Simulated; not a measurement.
This input was run:

```
crystal:
  lattice:
    - [2.8669036825, 0.0, 0.0]
    - [0.0, 2.8669036825, 0.0]
    - [0.0, 0.0, 25.0816211046]
  atoms:
    - { symbol: Ag, position: [0.5, 0.5, 0.3388935654] }
    - { symbol: Ag, position: [0.0, 0.0, 0.4197179677] }
    - { symbol: Ag, position: [0.5, 0.5, 0.500816276] }
    - { symbol: Ag, position: [0.0, 0.0, 0.5799214924] }
    - { symbol: O, position: [0.0, 0.3333333333, 0.6556741717] }
basis:
  ecutwfc: 420
kpoints:
  mp_grid: { grid: [10, 10, 1] }
hamiltonian:
  xc: pbesol
scf:
  occupations: { method: gaussian, width: 0.1 }
output:
  forces: true
  eigenvalues: true
  write_density: true
  write_potential: true
  elf: true
  volumetric_format: npy
relax:
  adjacent_minimum: "off"
  f_tol: 0.02
  max_steps: 25
  constraints: [{ sites: [0, 1, 2, 3] }, { site: 4, fix: xy }]
efield:
  axis: 3
  dipole_correction: true
  ramp_width: 0.04
```

Run as:
```bash
dft run input.yaml --threads 2 --pin off --max-ram 5120MiB --backend cpu --events-out ev --progress --plain --runs-dir out
```

What does the potential across the slab give for the work function?

The work function is 8.81 eV at the right face and 4.42 eV at the left. The vacuum level is 4.39 eV higher at the right than at the left, so the slab carries a dipole along its normal; the ramp in the vacuum, at or near the edge of the plot, is the dipole correction that keeps each side flat. The outermost atoms are 7.7 Å apart, which leaves 17.4 Å of vacuum in a cell 25.1 Å high.

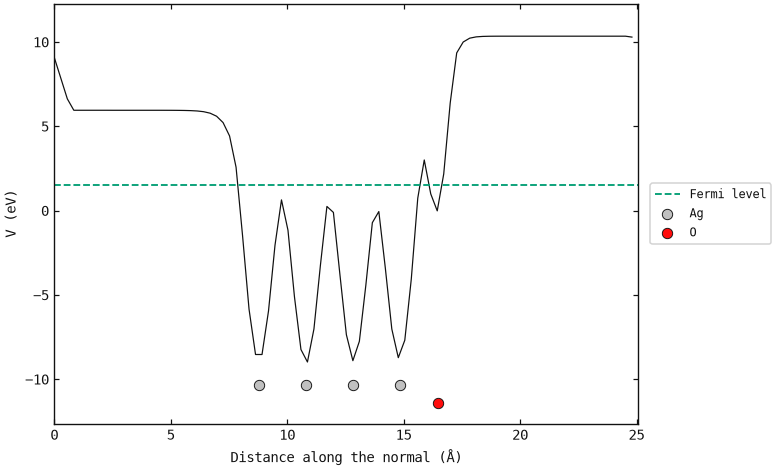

Plane-averaged electrostatic potential energy of an electron across the slab; circles at the bottom mark the heights of the atoms (positions after relaxation).

Time and hardware: the PBEsol relaxation behind this (5 atoms in its input) needed 52 s of wall time on 2 threads of Intel Xeon 6975P-C (Granite Rapids), with a peak memory of 0.62 GiB. The host was shared with other jobs. The program was a development build.
